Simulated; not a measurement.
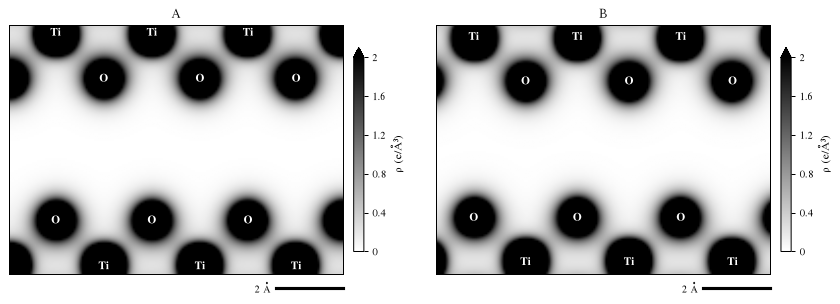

TiO₂. The valence electron density of two cells that differ in size and shape, on the (111) plane of each (indices in the axes of the calculation cell), at one length scale and on one colour scale; one has 13.3 and the other 13.8 Å³ an atom.

Computed with DFT PBE+U+D3(BJ), scalar-relativistic, plane waves, PAW.

In a PAW calculation such maps are meaningful between the atoms, not at the nuclei.

Which is the denser cell? Describe the effect of the change.

Panel A is the smaller cell, by 4 % in volume. From the larger cell to the smaller, the shortest Ti–O contact goes from 2.03 to 1.98 Å, and the density at its midpoint from 0.63 to 0.7 e/Å³; the pressure goes from −12 to 3.4 GPa; the Kohn–Sham gap goes from 2.7 eV to 2.9 eV.

PAW datasets: the set soft_1.

Run times: of two timed runs behind this (PBE+U+D3(BJ) single point; inputs of 3 atoms), the shorter took 30 s of wall time and the longer 35 s, on one thread of Arm Neoverse N1. The hosts were shared, so the times are rough. The program was a development build.
